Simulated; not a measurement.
# BN (P1): a series of runs

The runs below take BN through band structure, with PBE0, PBEsol0, B3LYP.

Everything below comes from runs of the program. Logs are shortened: lines on timing, memory, paths and dates and some standing lists are left out, and cuts for length are marked.

### Step 1. The crystal as given

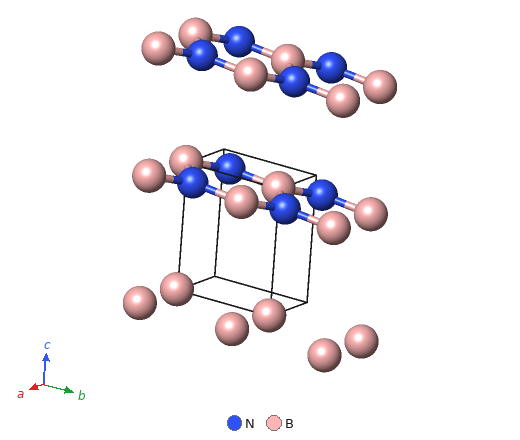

The structure, seen slightly off an axis (nitrogen blue, boron pink).

The cell comes from a database or a generator and needn't be the stable form of this composition.

### Step 2. Band structure, PBE0

File input:

```
crystal:
  lattice:
    - [2.5080409239, 0.0, 0.0]
    - [-1.2467107647, 2.1762310413, 0.0]
    - [-0.6306650796, -1.0881155206, 3.02254]
  atoms:
    - { symbol: "N", position: [0.668506, 0.332385, 0.984999] }
    - { symbol: B, position: [0.979643, 0.983499, 0.001806] }
hamiltonian:
  xc: pbe0
  pseudopotentials: { kind: paw }
kpoints:
  mp_grid: { grid: [7, 7, 5] }
  band_path:
    path:
      - [[0.0, 0.0, 0.0], [0.5, -0.5, 0.0], [0.5, -0.5, -0.5], [0.0, 0.0, -0.5], [0.0, 0.0, 0.0], [0.3772664522, 0.3772664522, -0.3772664522], [0.7093019284, -0.2906980716, -0.2093019284], [0.5, -0.5, 0.0]]
      - [[0.5, -0.5, -0.5], [0.6227335478, -0.3772664522, -0.6227335478]]
      - [[0.3772664522, 0.3772664522, -0.3772664522], [0.2906980716, 0.2906980716, -0.7906980716], [0.0, 0.0, -0.5]]
      - [[0.5, 0.0, -0.5], [0.0, 0.0, 0.0]]
    npoints: 4
scf:
  occupations: { method: fermi_dirac, width: 0.05 }
  n_extra_bands: 6
output:
  forces: true
  stress: true
  eigenvalues: true
  fatbands: false
  write_density: true
  write_potential: true
  elf: true
  volumetric_format: npy
```

Potentials or basis: built-in PAW.

Standard output:

```text
Warning: output.stress: scf.convergence.dr2_threshold = 1e-7 eV (the SCF's general default) is looser than the 2e-10 eV advised for a printed stress (1e-10 eV for each atom of the cell: 2). What an SCF threshold leaves in a stress goes as its square root, and in the free energy as the threshold itself, and one threshold admits the most on a small cell: of the crystals measured, under no hybrid functional and no lock of the moments, on runs that ended without the residual-converged pass, on stresses that held no estimate of that error, the worst erred by over 100 MPa in a component at 1e-7 eV an atom and by under 5 at 1e-10. Set scf.convergence.dr2_threshold to 2e-10 eV or tighter. The threshold is an SCF's pass mark: one that does not reach it within its budget of iterations ends unconverged, or closes short of it on a stop that the run arms, and scf.convergence.dr2_threshold's page says what that costs each kind of run
Warning: output.stress: scf.exx.energy_threshold = 1e-6 eV is looser than the 2e-8 eV advised for a stress under a hybrid functional (1e-8 eV for each atom of the cell: 2). Every SCF of the exchange loop can meet its threshold on dr2 while the loop round them stops early: no threshold on dr2 bounds what that leaves in the stress. Set scf.exx.energy_threshold to 2e-8 eV or tighter. The threshold is the loop's pass mark: a loop that does not reach it within its budget of cycles ends unconverged, and scf.exx.energy_threshold's page has the law
scf.n_extra_bands = 6 over 4 filled bands (N_el = 8.0): the run solves 10 bands
GPUs: using 1 of 1 available (devices: 1).
Engine: dft, x86_64-unknown-linux-gnu
Pseudopotentials: kind: paw
Pseudopotential: N, paw, valence charge 5, recommended cutoff 420 eV (normal), N.paw
Pseudopotential: B, paw, valence charge 3, recommended cutoff 420 eV (normal), B.paw
Functional definition: PBE0
  parameter a = 0.25
  parameter kappa = 0.804
  parameter beta = 0.06672455060314922
  exchange = (1 - a)*pbe_x(kappa = kappa, mu = beta*pi^2/3) + a*exact_x
  correlation = pbe_c(beta = beta)
device memory: the entry about to start is reckoned to put 0.6 GiB on a device that reports 63.7 GiB free (of which the cap on the GPU budget leaves the run 18.0 GiB)
GPU FFT provider: cuFFT
GPU libraries: cuBLAS 13.8.2, cuFFT 12.4.0, cuSOLVER 12.3.4
Crystal: 2 atoms, lattice volume = 16.497 Å³
Basis set: ecut = 420 eV, 321 PW (Γ), exchange–correlation on 36×36×48 points (8 copies of the dense FFT grid, shifted against one another)
Bands: 10, of which v1, the nominal top of the filled ones, is band 4 counted from 1 (3 counted from 0)
Symmetry: 1 space group operations
Space group: P1 (ITA 1), of the structure as read, at distance tolerance 2.5e-5 Å
k-points: 123 of 245 (time reversal used)
Non-local potential: N, projectors of the file, l = 0: 2, l = 1: 2, l = 2: 1
Non-local potential: B, projectors of the file, l = 0: 2, l = 1: 2, l = 2: 1
PAW form: soft (Blöchl's): semilocal exchange-correlation on the pseudo side does not see the compensation charge
PAW frozen core: N, regenerated for the run's functional, and the local potential with it (the file was generated under x = pbe(κ = 0.804, μ = 0.2195149727645171), c = pbe(β = 0.06672455060314922))
PAW frozen core: B, regenerated for the run's functional, and the local potential with it (the file was generated under x = pbe(κ = 0.804, μ = 0.2195149727645171), c = pbe(β = 0.06672455060314922))
PAW one-centre angular grid: N, 110 points (default); XC on 64 Gauss nodes
PAW one-centre angular grid: B, 110 points (default); XC on 64 Gauss nodes
Initial density: superposition of atomic densities (neutral atoms: chi_scale 0, normalization atom), corrected by the library's trained network
Initial wavefunctions: pseudopotential atomic-orbital guess
GPU buffer pool allocated for 7776 grid points (all kernels)
GPU transforms: local potential and band sums: pruned to the plane-wave sphere, on 18×18×24
Functional: x = pbe(κ = 0.804, μ = 0.2195149727645171), c = pbe(β = 0.06672455060314922), warm-up for x = 0.75 pbe(κ = 0.804, μ = 0.2195149727645171) + 0.25 exact, c = pbe(β = 0.06672455060314922)
SCF iter   1: F=—  HF=-542.231963 eV  |F-HF|=—  |Δ(HF+E_count)|=         —  Δρ=2.00e-3  dr2=2.57e-4  ethr=1.77e-3  ⟨swp⟩=2.0  Hψ=8584  notcnv=0
preconditioner: auto → none  [insulator: Δε(μ)=3.196 eV  Ē_g=21.751 eV  σ=0.050 eV  W_gap=1.00  n_scr=2 (ndim 8)  ℏωp=25.9 eV  f_vac=0.000  D(μ)=0.00/eV (n_scr^D=0)]
SCF iter   2: F=-542.232740 eV  HF=-542.232524 eV  |F-HF|=2.16e-4  |Δ(HF+E_count)|=   5.61e-4  Δρ=9.79e-4  dr2=4.85e-5  ethr=3.21e-6  ⟨swp⟩=3.1  Hψ=1978  notcnv=0  defer=15
SCF 1 stopped early in 2 iterations: F = -542.232740 eV  dr2 = 4.85e-5
device memory: the entry about to start is reckoned to put 1.2 GiB on a device that reports 63.5 GiB free (of which the cap on the GPU budget leaves the run 18.0 GiB)
GPU FFT provider: cuFFT
GPU libraries: cuBLAS 13.8.2, cuFFT 12.4.0, cuSOLVER 12.3.4
Initial density: handed on by an earlier stage of this run
Initial wavefunctions: those handed on with the density
GPU buffer pool allocated for 7776 grid points (all kernels)
GPU transforms: local potential and band sums: pruned to the plane-wave sphere, on 18×18×24
Functional: x = 0.75 pbe(κ = 0.804, μ = 0.2195149727645171) + 0.25 exact, c = pbe(β = 0.06672455060314922)
Exchange kernel: α = 0.2500, full range, Wigner–Seitz truncation, v(0) = 8780.6833 eV·Å³, q-mesh 7×7×5, nearest image of the exchange supercell L = 16.37 Å, pair-density grid 12×12×15, without the augmentation charges, whose exchange is taken in its separable form by FFT convolution over the k-point mesh (sized by the pseudopotential files, 15×15×24 at the most), smooth part of the exact exchange by density-matrix convolution in up to 1.02 GiB of GPU memory as planned if the GPU has room (build and FFT work areas not counted)
Frozen-core exchange: fock
SCF iter   1: F=—  HF=-542.455533 eV  |F-HF|=—  |Δ(HF+E_count)|=         —  Δρ=8.13e-3  dr2=7.07e-3  ethr=6.06e-6  ⟨swp⟩=6.2  Hψ=5730  notcnv=0
preconditioner: auto → none  [insulator: Δε(μ)=5.121 eV  Ē_g=25.072 eV  σ=0.050 eV  W_gap=1.00  n_scr=2 (ndim 8)  ℏωp=25.9 eV  f_vac=0.000  D(μ)=0.00/eV (n_scr^D=0)]
SCF iter   2: F=—  HF=-542.453217 eV  |F-HF|=—  |Δ(HF+E_count)|=   2.32e-3  Δρ=3.83e-3  dr2=1.56e-3  ethr=6.06e-6  ⟨swp⟩=3.0  Hψ=3039  notcnv=0
SCF iter   3: F=—  HF=-542.458734 eV  |F-HF|=—  |Δ(HF+E_count)|=   5.52e-3  Δρ=2.08e-3  dr2=6.39e-4  ethr=6.06e-6  ⟨swp⟩=3.2  Hψ=2040  notcnv=0  defer=16
iter 4 solved again at ethr=1.10e-7 eV; its pass at ethr=6.06e-6 eV (dr2=8.78e-6 eV) is discarded
SCF iter   4: F=—  HF=-542.458536 eV  |F-HF|=—  |Δ(HF+E_count)|=   1.98e-4  Δρ=3.01e-4  dr2=3.10e-5  ethr=1.10e-7  ⟨swp⟩=3.0  Hψ=4541  notcnv=0
SCF iter   5: F=—  HF=-542.458632 eV  |F-HF|=—  |Δ(HF+E_count)|=   9.67e-5  Δρ=3.40e-4  dr2=1.65e-5  ethr=1.10e-7  ⟨swp⟩=3.0  Hψ=1973  notcnv=0  defer=2
SCF iter   6: F=—  HF=-542.458628 eV  |F-HF|=—  |Δ(HF+E_count)|=   4.15e-6  Δρ=5.28e-5  dr2=1.78e-6  ethr=1.10e-7  ⟨swp⟩=2.5  Hψ=1808  notcnv=0
SCF iter   7: F=-542.458633 eV  HF=-542.458634 eV  |F-HF|=7.71e-7  |Δ(HF+E_count)|=   5.68e-6  Δρ=8.84e-5  dr2=1.09e-6  ethr=2.74e-9  ⟨swp⟩=4.4  Hψ=3301  notcnv=0  defer=15
SCF 2 stopped early in 7 iterations: F = -542.458633 eV  dr2 = 1.09e-6
  Residual-converged pass: ⟨swp⟩=2.6  Hψ=1802  notcnv=0  max |occ|·‖R‖ = 6.7e-6 eV (tolerance 6.7e-6 eV)  dr2=1.09e-6  dr2_onsite=4.68e-8  max |Δocc| = 0.0e0
hybrid outer 1: dexx = +4.450e-3 eV, tail = 8.92e-6 eV
GPU FFT provider: cuFFT
GPU libraries: cuBLAS 13.8.2, cuFFT 12.4.0, cuSOLVER 12.3.4
GPU buffer pool allocated for 7776 grid points (all kernels)
GPU transforms: local potential and band sums: pruned to the plane-wave sphere, on 18×18×24
Exchange kernel: α = 0.2500, full range, Wigner–Seitz truncation, v(0) = 8780.6833 eV·Å³, q-mesh 7×7×5, nearest image of the exchange supercell L = 16.37 Å, pair-density grid 12×12×15, without the augmentation charges, whose exchange is taken in its separable form by FFT convolution over the k-point mesh (sized by the pseudopotential files, 15×15×24 at the most), smooth part of the exact exchange by density-matrix convolution in up to 1.02 GiB of GPU memory as planned if the GPU has room (build and FFT work areas not counted)
Frozen-core exchange: fock
SCF iter   1: F=—  HF=-542.458689 eV  |F-HF|=—  |Δ(HF+E_count)|=         —  Δρ=4.43e-5  dr2=1.23e-7  ethr=5.57e-7  ⟨swp⟩=3.4  Hψ=2707  notcnv=0
preconditioner: auto → none  [insulator: Δε(μ)=5.128 eV  Ē_g=25.068 eV  σ=0.050 eV  W_gap=1.00  n_scr=2 (ndim 8)  ℏωp=25.9 eV  f_vac=0.000  D(μ)=0.00/eV (n_scr^D=0)]
SCF iter   2: F=—  HF=-542.458689 eV  |F-HF|=—  |Δ(HF+E_count)|=   9.97e-8  Δρ=2.06e-5  dr2=2.46e-8  ethr=1.41e-9  ⟨swp⟩=3.1  Hψ=2159  notcnv=0  defer=4
SCF iter   3: F=—  HF=-542.458689 eV  |F-HF|=—  |Δ(HF+E_count)|=  9.93e-10  Δρ=7.85e-6  dr2=8.50e-9  ethr=3.00e-10  ⟨swp⟩=3.5  Hψ=2424  notcnv=0  defer=5
SCF iter   4: F=-542.458689 eV  HF=-542.458689 eV  |F-HF|=4.13e-10  |Δ(HF+E_count)|=   3.07e-9  Δρ=2.81e-6  dr2=8.31e-10  ethr=9.74e-11  ⟨swp⟩=2.8  Hψ=1973  notcnv=0  defer=9
SCF 3 converged in 4 iterations: F = -542.458689 eV  dr2 = 8.31e-10
  Residual-converged pass: ⟨swp⟩=3.0  Hψ=2212  notcnv=0  max |occ|·‖R‖ = 6.3e-7 eV (tolerance 7.2e-7 eV)  dr2=8.02e-10  dr2_onsite=6.10e-11  max |Δocc| = 0.0e0
hybrid outer 2: dexx = +1.442e-7 eV, tail = 4.49e-9 eV, Δε = 2.90e-3 eV (about 7.60e-5 eV left of the loop's levels), ΔF = 1.13e-3 eV/Å (tail 3.02e-4)
device memory: the entry about to start is reckoned to put 0.3 GiB on a device that reports 62.1 GiB free (of which the cap on the GPU budget leaves the run 18.0 GiB)
NSCF: frozen V_eff on 48 k-points, pencils in batches of 32, up to order 48
hybrid SCF converged: 2 outer / 11 inner (+2 warm-up), last move |dexx| = 1.44e-7 eV, tail = 4.49e-9 eV
Stability not checked: this state was not tested for a lower state beside it, because the functional holds exact exchange (a hybrid, or Hartree-Fock), whose exchange loop this test does not read (fock_operator; see scf.lower_state_search)
Free energy (F): -542.458689 eV
Frozen-core exchange: fock
Harris-Foulkes:  -542.458689 eV  (|F-HF|=4.13e-10)
Internal energy: -542.458689 eV  (E = F + TS)
E sigma→0 (E₀):  -542.458689 eV
Fermi energy:    7.415417 eV
--- Per-component energies (eV) ---
  E_band       = -26.673378
  E_kinetic    = 183.523773
  E_local      = -300.900132  (includes V_loc(G=0)·N_el)
  E_nonlocal   = 56.927973
  E_hartree    = 93.483570
  E_xc         = -71.517447
  E_vxc        = -88.696693  (∫ρ·V_xc dr)
  E_exx        = -22.699055  (= α·E_x^exact, valence–valence)
  E_paw        = -205.066507  (= ΣΔE_a)
  E_vpaw       = -19.096919  (= ΣTr[D̂ρ^β])
  E_aug_tail   = 0.000099  (compensation charges beyond the density's cutoff)
  E_ewald      = -276.176749
  E_core_change = -0.034215  (= ΣΔE_core)
  E_smearing   = -0.000000  (= −TS)
  E_closure    = -0.000000  (closes the sum)
  Σ components = -542.458689   (vs F -542.458689, Δ=-1.14e-13)
--- Forces (eV/Å), atoms counted from 1 ---
  atom   1  N     -1.71269489    -2.13693440     0.64348311
  atom   2  B      1.71267523     2.13691872    -0.64346346
  max |Σ_I F_I| component: 1.97e-5 eV/Å
--- Stress (GPa, compression-positive) ---
      -10.399721      -4.722921       0.578978
       -4.722760       1.011469       1.200441
        0.578971       1.200446       7.455462
  P = ⅓ Tr σ = -0.6443 GPa (-6.443 kbar)
--- Band table (eV; the first three rows and the last of 123) ---
  k-point 0: bands = ["-15.2018", "0.7626", "2.1141", "3.8973", "12.3585", "17.6302", "19.7691", "20.8412", "22.4020", "32.7782"]
  k-point 1: bands = ["-15.0059", "-0.6920", "2.1062", "3.8805", "14.5403", "17.5420", "19.7709", "20.6068", "23.0460", "32.2226"]
  k-point 2: bands = ["-14.6552", "-2.5088", "2.0927", "3.8511", "17.2901", "17.8198", "19.7498", "20.1436", "25.0118", "31.6555"]
  k-point 122: bands = ["-12.4430", "-3.2147", "-1.0873", "3.4644", "13.6195", "16.7384", "19.1901", "24.2881", "25.1886", "29.2743"]
```

Wall time 45 s (1 × NVIDIA H100 80GB HBM3 with 2 threads of AMD EPYC 7R13 (Zen 3), shared host); peak memory 1.7 GiB.

Results:

```
Free energy             : -542.4587 eV
Pressure                : -0.6 GPa
Largest force           : 2.813 eV/Å
Band gap along the path : 4.66 eV, indirect (least direct gap 6.70 eV)
```

Forces in eV/Å, atoms in the order of the input:
```
N   -1.713 -2.137  0.643
B    1.713  2.137 -0.643
```

Levels at the corners of the path, in eV from the valence-band top:
```tsv
point	band 2	band 3	band 4	band 5	band 6	band 7
Γ	-4.27	-2.92	-1.14	7.32	12.60	14.74
Y	-10.61	-4.86	-0.24	8.45	11.22	14.62
T	-10.04	-5.02	-2.49	4.66	11.33	17.95
Z	-7.82	-2.94	-1.19	12.28	13.31	14.71
Γ	-4.27	-2.92	-1.14	7.32	12.60	14.74
X	-9.35	-7.65	-1.51	5.30	14.93	15.26
A1	-9.22	-8.06	-1.41	7.50	14.93	17.03
Y	-10.61	-4.86	-0.24	8.45	11.22	14.62
T	-10.04	-5.02	-2.49	4.66	11.33	17.95
X1	-9.35	-7.65	-1.51	5.30	14.93	15.26
X	-9.35	-7.65	-1.51	5.30	14.93	15.26
A	-9.22	-8.06	-1.41	7.50	14.93	17.03
Z	-7.82	-2.94	-1.19	12.28	13.31	14.71
L	-10.14	-5.51	-1.72	6.55	11.75	16.24
Γ	-4.27	-2.92	-1.14	7.32	12.60	14.74
```

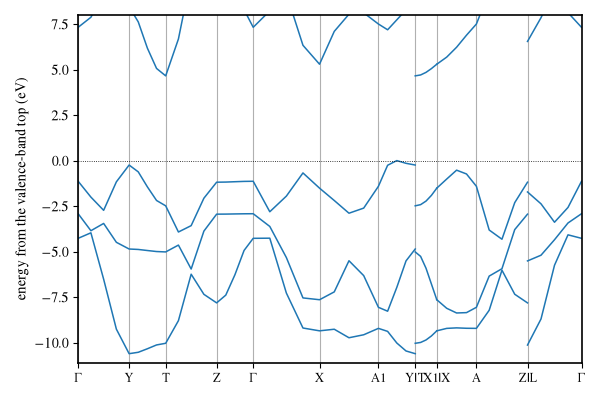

Bands along the path. Deeper bands lie below the picture.

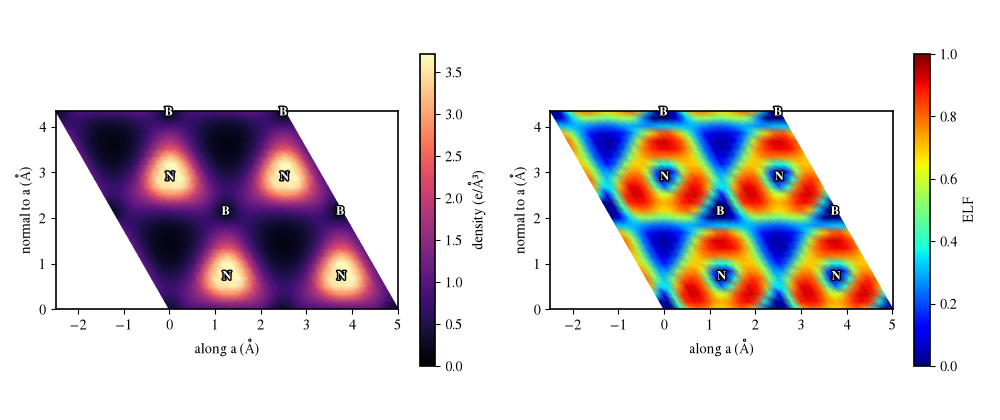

Density (left) and ELF (right) in the ab plane at z = 0.002 (fractional), which holds N and B. Only atoms in the plane are labelled. Both are smooth PAW fields of the valence electrons: close to the nuclei they are not physical.

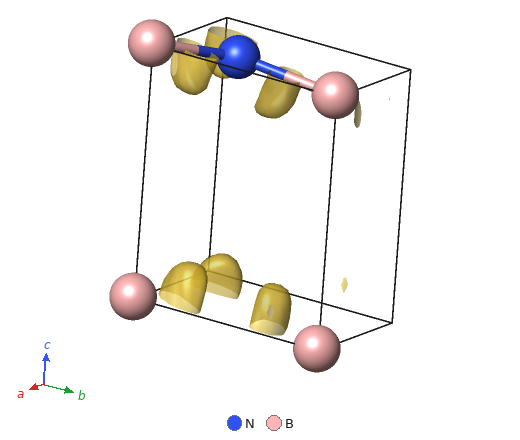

Surface of ELF = 0.85, just under the lower of the main maxima, in one cell; it is cut at the cell's faces.

Maxima of ELF: 0.93 on the B–N line, 0.7 Å from B.

Caveat: the k mesh is coarse (spacing up to 0.44 Å⁻¹), so the values aren't converged, least of all with exact exchange; the pressure holds a Pulay correction of +0.5 GPa for the finite cutoff; the PAW data sets come from PBE, with cores solved anew for the run's functional, which leaves a small shift of forces and pressure; forces of over 1 eV/Å show positions far from the minimum, so gaps and moduli don't describe the material at rest; the thresholds are loose for stress.

### Step 3. Band structure, PBEsol0

Edit input of step 2 so:

```diff
@@ -9,3 +9,3 @@
 hamiltonian:
-  xc: pbe0
+  xc: { exchange: pbesol, correlation: pbesol, exx: { coeff: 0.25 } }
   pseudopotentials: { kind: paw }
@@ -28,5 +28 @@
   fatbands: false
-  write_density: true
-  write_potential: true
-  elf: true
-  volumetric_format: npy
```

Potentials or basis: built-in PAW.

Wall time 27 s (1 × NVIDIA H100 80GB HBM3 with 2 threads of AMD EPYC 7R13 (Zen 3), shared host); peak memory 1.7 GiB.

Results (log left out):

| Item | Value |
| --- | --- |
| Free energy | -536.4273 eV |
| Pressure | -3.1 GPa |
| Largest force | 2.817 eV/Å |
| Band gap along the path | 4.53 eV, indirect (least direct gap 6.63 eV) |

Forces on the atoms (eV/Å):
```
N   -1.716 -2.140  0.640
B    1.716  2.140 -0.640
```

Stress tensor (GPa, compression positive):
```
-13.10  -4.82   0.58
 -4.82  -1.45   1.20
  0.58   1.20   5.24
```

Levels at the corners of the path, in eV from the valence-band top:
```tsv
point	band 2	band 3	band 4	band 5	band 6	band 7
Γ	-4.29	-2.92	-1.14	7.15	12.55	14.68
Y	-10.64	-4.87	-0.24	8.41	11.14	14.41
T	-10.06	-5.03	-2.52	4.53	11.26	17.77
Z	-7.90	-2.95	-1.19	12.23	13.21	14.65
Γ	-4.29	-2.92	-1.14	7.15	12.55	14.68
X	-9.38	-7.66	-1.54	5.20	14.80	15.11
A1	-9.26	-8.08	-1.45	7.45	14.79	16.89
Y	-10.64	-4.87	-0.24	8.41	11.14	14.41
T	-10.06	-5.03	-2.52	4.53	11.26	17.77
X1	-9.38	-7.66	-1.54	5.20	14.80	15.11
X	-9.38	-7.66	-1.54	5.20	14.80	15.11
A	-9.26	-8.08	-1.45	7.45	14.79	16.89
Z	-7.90	-2.95	-1.19	12.23	13.21	14.65
L	-10.17	-5.53	-1.74	6.44	11.68	16.07
Γ	-4.29	-2.92	-1.14	7.15	12.55	14.68
```

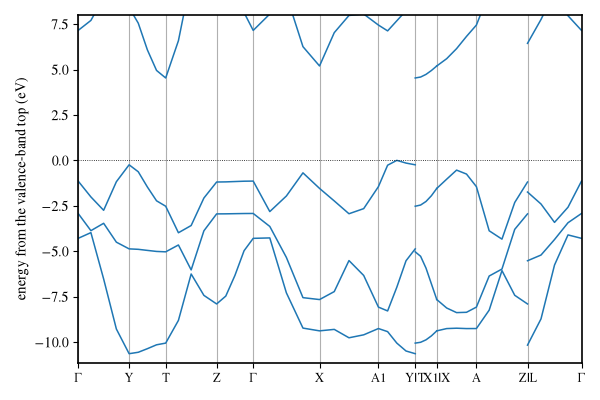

Bands along the path. Deeper bands lie below the picture.

Caveat: the k mesh is coarse (spacing up to 0.44 Å⁻¹), so the values aren't converged, least of all with exact exchange; the pressure holds a Pulay correction of +0.5 GPa for the finite cutoff; the PAW data sets come from PBE, with cores solved anew for the run's functional, which leaves a small shift of forces and pressure; forces of over 1 eV/Å show positions far from the minimum, so gaps and moduli don't describe the material at rest; the thresholds are loose for stress.

(Part 1 of 2 ends here.)
